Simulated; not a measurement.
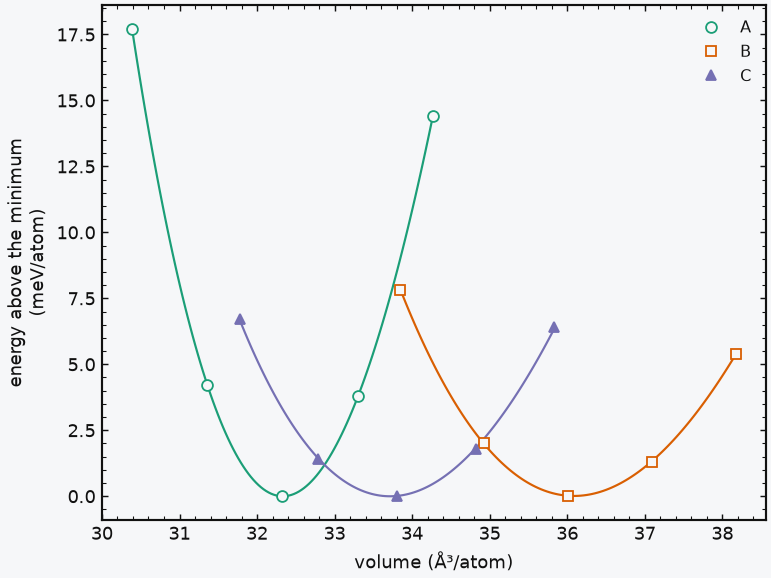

The plot gives the computed energy above the minimum against volume, with one curve for each compound, for KBr, NaI and SnTe (all in space group Fm-3m (No. 225)). The labels are replaced by letters.

How it was computed, with an electronic-structure code: third-order Birch-Murnaghan fit to density functional energies at scaled volumes of the given relaxed cell, shape and atoms relaxed at each volume (as far as symmetry leaves them free); energies count from the fitted minimum; plane waves with PAW datasets, Γ-centred k mesh. Level: r2SCAN, no spin polarisation.

```
    setting     value
wave cutoff    500 eV
occupations  Gaussian
```

Which letter stands for which compound?

Answer. A: SnTe; B: KBr; C: NaI.

Limits of the calculation: a crossing between the sampled k points may be missed (SnTe).

Run times: 15 of the runs behind this (inputs of 2 atoms) needed 3.3 to 27 s of wall time each (median 9.7 s), on one thread of Arm Neoverse V1 or Intel Xeon at 2.5 GHz (Skylake/Cascade Lake). The hosts were shared, so the times are rough. The program was a development build.
